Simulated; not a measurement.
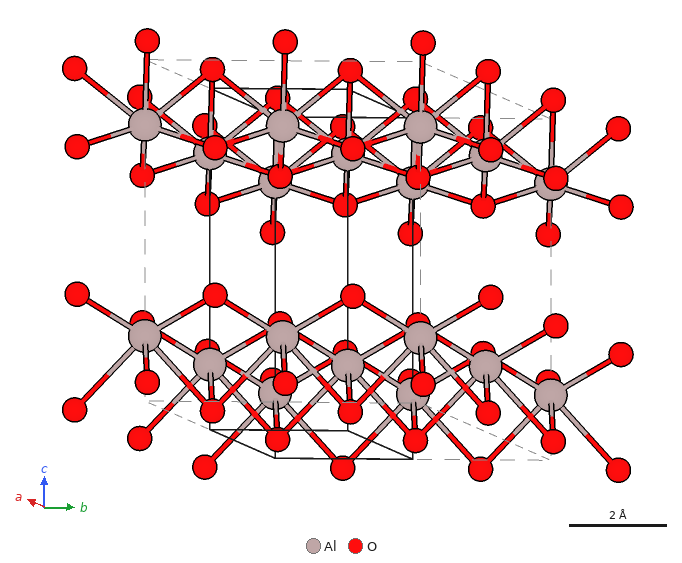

An orthographic ball-and-stick view of the structure, from a general direction. Solid lines give the conventional unit cell, repeated here 2×2×1 times. Some atoms of the next cells are drawn as well. Cell: a = 2.867 Å, b = 2.867 Å, c = 7.301 Å, α = 90.00°, β = 90.00°, γ = 120.00°.

- The structure is one of Al2O3.
- The symmetry is that of P-6m2 (No. 187), on a primitive hexagonal lattice.
- It has 5 atoms to the cell (2 Al, 3 O).
- The Al atoms are each bonded to six O in a distorted octahedral arrangement at about 1.8 to 2.2 Å. O takes two kinds of site: 2h with three Al in a trigonal pyramidal arrangement at about 1.8 Å; 1e with six Al in a trigonal prismatic arrangement at about 2.2 Å.
- The contacts within bonding distance build Al2O3 layers parallel to (001).

The structure was taken from a structure listed in the Materials Project. Atoms and cell were optimised with DFT PBE+D3(BJ), scalar-relativistic, plane waves, PAW.
